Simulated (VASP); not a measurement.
System: MoSe₂, space group R3m, 3 atoms in the primitive cell.

```cif
data_structure
_symmetry_space_group_name_H-M 'R3m:H'
_symmetry_Int_Tables_number 160
_cell_length_a 3.3201
_cell_length_b 3.3201
_cell_length_c 20.5794
_cell_angle_alpha 90.000
_cell_angle_beta 90.000
_cell_angle_gamma 120.000
_cell_volume 196.46
loop_
_atom_site_label
_atom_site_type_symbol
_atom_site_symmetry_multiplicity
_atom_site_Wyckoff_symbol
_atom_site_fract_x
_atom_site_fract_y
_atom_site_fract_z
_atom_site_occupancy
Mo1 Mo 3 a 0.66667 0.33333 0.00009 1
Se1 Se 3 a 0.00000 0.00000 0.25306 1
Se2 Se 3 a 0.33333 0.66667 0.08051 1
```

Level of theory: PBE, VASP PAW PBE potentials, release 64 (Mo_sv, Se), no spin polarisation, no spin-orbit coupling, 7×7×7 k mesh, 520 eV cutoff, Fermi-Dirac smearing of 0.05 eV; code VASP 6.6.1.

What does the calculation give for the electronic structure? The path is Γ–L–B1|B–Z–Γ–X|Q–F–P1–Z|L–P.

The material is gapped. The gap along this path is 1.12 eV and indirect, from the valence-band top at Z to the conduction-band bottom between Γ and X; the smallest direct gap is 1.43 eV, between L and B1. The top valence level at Z is a single band, not degenerate (spin aside). The top valence band spans 1.3 eV and the lowest conduction band 1.5 eV. The direct gaps are 2.51 eV at P1, 2.51 eV at P and 2.61 eV at Z.

Spin-orbit coupling is left out, which matters for Mo and Se. LDA, GGA and most meta-GGA functionals understate gaps. In reduced coordinates of the cell that was run, L is (0.5, 0, 0), B1 is (0.5, 0.18, −0.18), B is (0.82, 0.5, 0.18), Z is (0.5, 0.5, 0.5), X is (0.34, 0, −0.34), Q is (0.66, 0.34, 0), F is (0.5, 0.5, 0), P1 is (0.66, 0.66, 0.18) and P is (0.82, 0.34, 0.34).

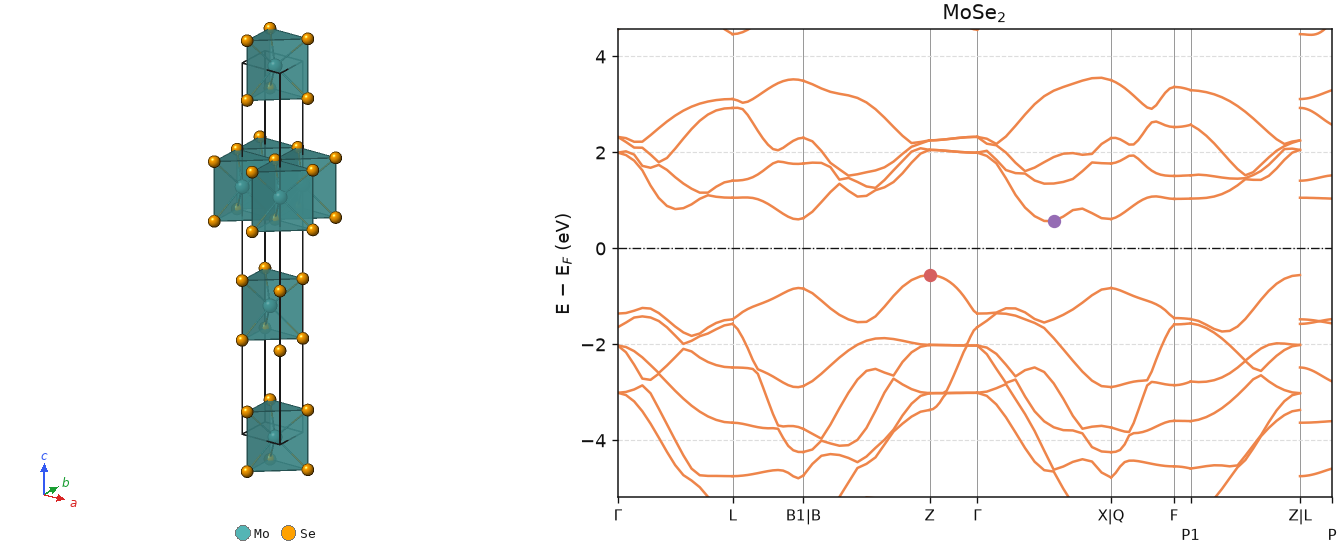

Band structure, beside the structure. Energies are counted from the Fermi level.

Run time: the PBE band structure behind this (3 atoms in its input) needed 4.4 min of wall time on one MPI rank of Intel Xeon 6975P-C (Granite Rapids). Command: `mpirun -np 1 vasp_std > vasp.out`. The host was shared with other jobs.
